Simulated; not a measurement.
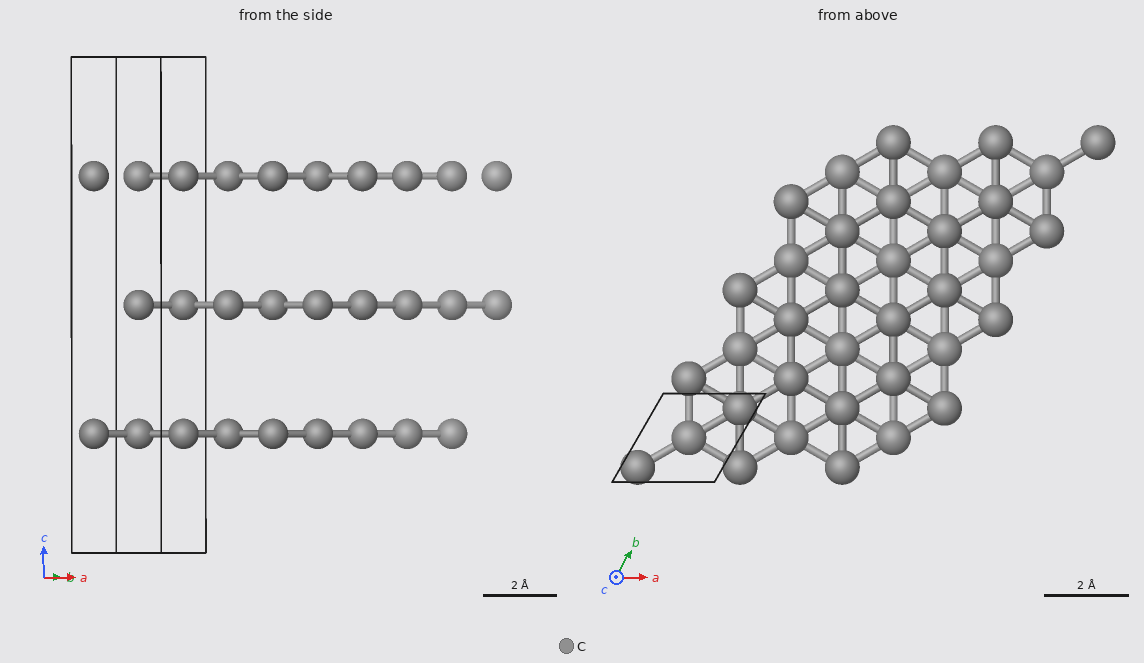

A ball-and-stick picture of a periodic slab, seen from the side and from above. The surface normal points up in side views; the box is the simulation cell. 3×4 cells are drawn in the plane, with atoms at the edges repeated.

The cell holds 6 C.

**Estimate the thickness.**

About 7 Å from the lowest to the highest atom, with about 7 Å of vacuum to the next image.

**State the number of planes and their content from above.**

Three planes: C / C / C.

**How are the atoms coordinated and connected?**

C is coordinated by three C in a trigonal planar arrangement at about 1.4 Å. The contacts within bonding distance build C layers parallel to the surface.

The structure comes from a structure listed in the Materials Project. The crystal was then opened or pressed together across a cut. An electronic-structure calculation with the program was run on it.

Timing: the r2SCAN single point behind this (6 atoms in its input) took 11 s on 2 threads of Arm Neoverse V1, with a peak memory of 0.56 GiB. The host was shared, and the program was a development build.
